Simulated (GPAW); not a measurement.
# Se (P-1) in GPAW: reference runs

Aim: a first look at Se with PBE, on the cell as given.

All numbers are computed with GPAW 26.7.0; they aren't measurements. Logs are shortened: lines on timing, memory, paths and dates and some standing lists are left out, and cuts for length are marked. The log counts tension as positive stress, the text compression.

### 1 The cell of the first run

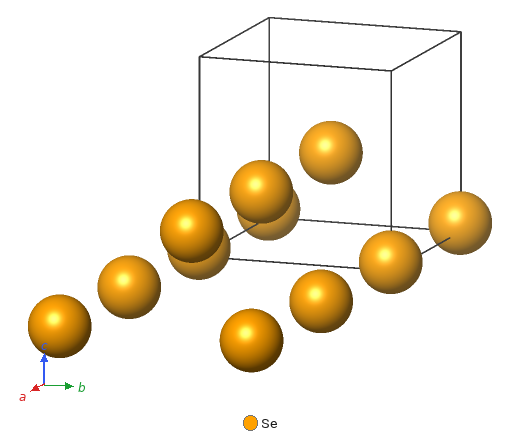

The structure, seen slightly off an axis (selenium orange).

This isn't the form of Se at room conditions, which is trigonal, of chains.

### 2 Single point, PBE (a zone-boundary wave of random shape, sigma 0.1 Å)

run.py reads:

```python
from ase import Atoms
from ase.dft.bandgap import bandgap
from ase.io import write
from ase.units import Bohr, GPa
from gpaw import GPAW, PW
from gpaw.elf import elf_from_dft_calculation

atoms = Atoms(['Se', 'Se'],
              cell=[[0.0, -3.40689723, 0.0],
                    [-3.40689723, 0.0, 0.0],
                    [0.0, 0.0, -3.40689723]],
              scaled_positions=[[0.48849725, 0.49932641, 0.45500946],
                                [0.01150275, 0.00067359, 0.04499054]],
              pbc=True)

calc = GPAW(mode=PW(600),
            xc='PBE',
            kpts={'size': (8, 8, 8), 'gamma': True},
            occupations={'name': 'fermi-dirac', 'width': 0.05},
            nbands=14,
            convergence={'density': 1e-05, 'energy': 1e-05},
            maxiter=150,
            txt='gpaw.txt')
atoms.calc = calc
energy = atoms.get_potential_energy()
forces = atoms.get_forces()
stress = atoms.get_stress()
calc.write('gs.gpw')
write('result.traj', atoms)
print(f'Energy: {energy:.6f} eV')
print('Forces (eV/A):')
print(forces.round(4))
print('Stress (GPa):', (stress / GPa).round(3))
print('Fermi level:', round(calc.get_fermi_level(), 4), 'eV')
print(f'Gap: {bandgap(calc)[0]:.4f} eV, direct: {bandgap(calc, direct=True)[0]:.4f} eV')

# fields on the real-space grid
write('density.cube', atoms, data=calc.get_pseudo_density() * Bohr**3)
write('potential.cube', atoms, data=calc.get_electrostatic_potential())
write('elf.cube', atoms, data=elf_from_dft_calculation(calc).data)
```

Potentials or basis: GPAW PAW data sets (gpaw-data 1.2.1), pw.

Command:

```sh
$ OMP_NUM_THREADS=1 python run.py
```

gpaw.txt:

```text
__  _  _
 | _ |_)|_||  |
 |__||  | ||/\| - 26.7.0

Input parameters:
  mode=PW(ecut=600.0),
  convergence={'density': 1e-05, 'energy': 1e-05},
  kpts=MonkhorstPack(size=(8, 8, 8), gamma=True),
  maxiter=150,
  nbands=14,
  occupations=Occupations(name='fermi-dirac', width=0.05),
  xc=XC(name='PBE')

Diagonalizing LCAO Hamiltonian
Converting LCAO to pw mode

            Se

       Se

Atoms  # Å, Bohr magnetons
|   | symbol |         x |         y |         z |    initial magnetic moments |
|---|--------|-----------|-----------|-----------|-----------------------------|
| 0 |     Se | -1.701154 | -1.664260 | -1.550170 | ( 0.0000,  0.0000,  0.0000) |
| 1 |     Se | -0.002295 | -0.039189 | -0.153278 | ( 0.0000,  0.0000,  0.0000) |

Unit cell  # Å
| periodic |         x |         y |         z |  lengths |    angles |
|----------|-----------|-----------|-----------|----------|-----------|
|      yes |  0.000000 | -3.406897 |  0.000000 | 3.406897 | 90.000000 |
|      yes | -3.406897 |  0.000000 |  0.000000 | 3.406897 | 90.000000 |
|      yes |  0.000000 |  0.000000 | -3.406897 | 3.406897 | 90.000000 |

Number of symmetries: 1
Symmetry operations  # r_c * U_cc + t_c -> r_c
|   | kind |            matrix            |
|---|------|------------------------------|
| 0 |  E   |  1, 0, 0,  0, 1, 0,  0, 0, 1 |

BZ-sampling:
  Number of BZ points: 512
  Number of IBZ points: 260

  Monkhorst-Pack size: [8, 8, 8]
  Monkhorst-Pack shift: [0.0625, 0.0625, 0.0625]

K-points  # in reciprocal-cell coordinates
|     |                                coordinates |     weight |
|-----|--------------------------------------------|------------|
|   0 | (  0.00000000,   0.00000000,   0.00000000) | 0.00195312 |
|   1 | (  0.00000000,   0.00000000,   0.12500000) | 0.00390625 |
|   2 | (  0.00000000,   0.00000000,   0.25000000) | 0.00390625 |
|   3 | (  0.00000000,   0.00000000,   0.37500000) | 0.00390625 |
|   4 | (  0.00000000,   0.00000000,   0.50000000) | 0.00195312 |
|   5 | (  0.00000000,   0.12500000,  -0.37500000) | 0.00390625 |
|   6 | (  0.00000000,   0.12500000,  -0.25000000) | 0.00390625 |
|   7 | (  0.00000000,   0.12500000,  -0.12500000) | 0.00390625 |
|   8 | (  0.00000000,   0.12500000,   0.00000000) | 0.00390625 |
|   9 | (  0.00000000,   0.12500000,   0.12500000) | 0.00390625 |
| ... |                                            |            |
| 259 | (  0.50000000,   0.50000000,   0.50000000) | 0.00195312 |

Plane wave coefficients: 1357
Cutoff: 600.0 eV

Spin-components: 1 (collinear spins)
Bands:           14
Projectors:      10
Spin-degeneracy: 2
Datatype:        complex128

Density:
  Valence electrons: 12.0
  Components: 1
  Grid points: [20 20 20]
  Charge: 0.0  # |e|

Potential:
  Grid points: [20 20 20]

species:
  Se:
    name:    Selenium
    Z:       34.0
    valence: 6
    core:    28
    charge:  0.0  # [|e|]
    compensation charges:
      type: gauss
      rc: 0.27  # [Å]
      lmax: 2
    cutoffs:
      filter: 1.77  # [Å]
      core: 2.67  # [Å]
    projectors
    | kind |    occ | energy [eV] | rcut [Å] |
    |------|--------|-------------|----------|
    |   4s |  2.000 |     -17.277 |    0.847 |
    |   4p |  4.000 |      -6.512 |    1.005 |
    |    s |        |       9.935 |    0.847 |
    |    p |        |      20.699 |    1.005 |
    |    d |        |       0.000 |    0.847 |

    Using partial waves for Se as LCAO basis

Reference energy: -132207.064261  # eV

eigensolver:
  PPCG
  Converge bands: occupied
  niter=2

density mixing:
  MSR1-Mixer
  Pratt-step length: 0.05
  Maximum mixing coefficient: 0.75
  Old densities: 10
  SVD Regularization: 0.005
  Good broyden scale: 1.0
  Trust region scale: 1.0
  Backstep threshold: 4.0
  History deletion threshold: 6.0
  Fourier metric: weight=20.0, sigma=0.015

occupation numbers:
  Fermi-Dirac:
    width: 0.0500  # eV

poisson solver:
  ecut: 4800.0  # eV

xc functional:
  name: PBE with 2 nearest neighbor stencil

convergence criteria:
- Maximum integral of absolute [dens]ity change: 1e-05 electrons / valence electron
- Maximum [total energy] change in last 3 cyles: 1e-05 eV / valence electron
- Maximum integral of absolute [eigenst]ate change: 4e-08 eV^2 / valence electron
maximum number of iterations: 150

SCF iterations
|iter     | |      energy | eigst |  dens |
|---------|-|-------------|-------|-------|
|iter:   1| |   -5.891354 | -0.34 |       |
|iter:   2| |   -5.894909 | -2.65 | -1.51 |
|iter:   3| |   -5.893254 | -3.48 | -1.54 |
|iter:   4| |   -5.893791 | -4.79 | -2.11 |
|iter:   5| |   -5.893838 | -5.32 | -2.70 |
|iter:   6| |   -5.893840c| -6.88 | -3.57 |
|iter:   7| |   -5.893840c| -7.79c| -3.96 |
|iter:   8| |   -5.893840c| -7.44c| -4.31 |
|iter:   9| |   -5.893840c| -8.41c| -5.17c|

Converged in 9 steps
Energy contributions relative to reference atoms: (reference = -132207.064261)

Energy contributions:
  Kinetic:           8.921741
  Coulomb:          -7.557433
  Zero:             -0.007212
  External:          0.000000
  Xc:               -7.247345
  Entropy:          -0.007181
  Spinorbit:         0.000000
  ----------------------------
  Free energy:      -5.897431
  Extrapolated:     -5.893840

dipole moment: (12.516476, 11.977963, 10.344758)  # |e|*Ang

Fermi level: 8.430
Eigenvalues  # (at kpt = [0.000, 0.000, 0.000])
| band index |      eig [eV] | occ [0-2] |
|------------|---------------|-----------|
|          0 |        -8.159 |     2.000 |
|          1 |        -1.808 |     2.000 |
|          2 |         4.821 |     2.000 |
|          3 |         4.843 |     2.000 |
|          4 |         5.302 |     2.000 |
|          5 |         9.950 |     0.000 |
|          6 |        11.370 |     0.000 |
|          7 |        11.597 |     0.000 |
|          8 |        12.461 |     0.000 |
|          9 |        14.065 |     0.000 |
|         10 |        19.547 |     0.000 |
|         11 |        20.652 |     0.000 |
|         12 |        21.112 |     0.000 |
|         13 |        21.123 |     0.000 |

No gap
No difference between direct/indirect transitions

Forces  # eV/Ang
|        x |        y |        z |
|----------|----------|----------|
|  0.00587 |  0.10057 |  0.47269 |  # Se   0
| -0.00587 | -0.10058 | -0.47273 |  # Se   1

Stress tensor  # eV/Ang^3
|         x |         y |         z |
|-----------|-----------|-----------|
| -0.016598 |  0.000095 |  0.000146 |
|  0.000095 | -0.020598 |  0.002472 |
|  0.000146 |  0.002472 | -0.042394 |

# Writing to gs.gpw (mode='')
```

Run time: 1.7 min. Hardware: 1 thread of Intel Xeon Platinum 8488C (Sapphire Rapids), shared host; peak memory 0.27 GiB.

What came out:

```yaml
Free_energy: -5.8974 eV
Pressure: 4.3 GPa
Largest_force: 0.483 eV/Å
Band_gap_on_the_k_mesh: none (metal or under the smearing width)
```

Forces on the atoms (eV/Å):
```
Se   0.006  0.101  0.473
Se  -0.006 -0.101 -0.473
```

Stress tensor (GPa, compression positive):
```
 2.66 -0.02 -0.02
-0.02  3.30 -0.40
-0.02 -0.40  6.79
```

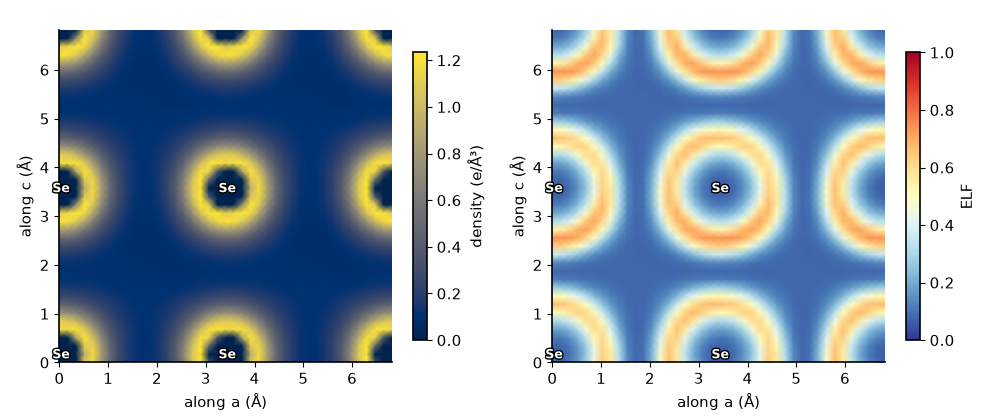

Density (left) and ELF (right) in the ac plane at y = 0.001 (fractional), which holds Se. Only atoms in the plane are labelled. Both are smooth pseudo-fields of the valence electrons: close to the nuclei they are not physical.

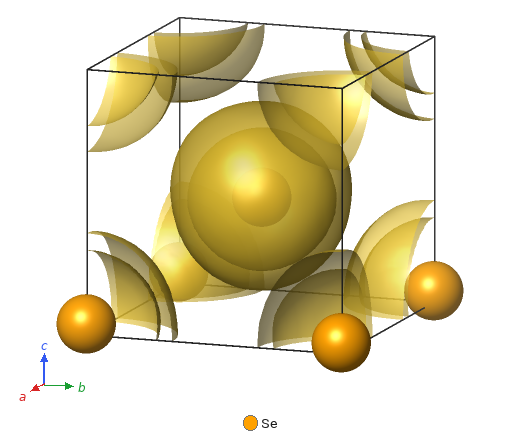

Surface of ELF = 0.59, just under the lower of the main maxima, in one cell; it is cut at the cell's faces.

ELF peaks at 0.74 beside Se, off the lines to its neighbours, 1.0 Å from Se; 0.65 in the shell around Se, 1.0 Å from Se.
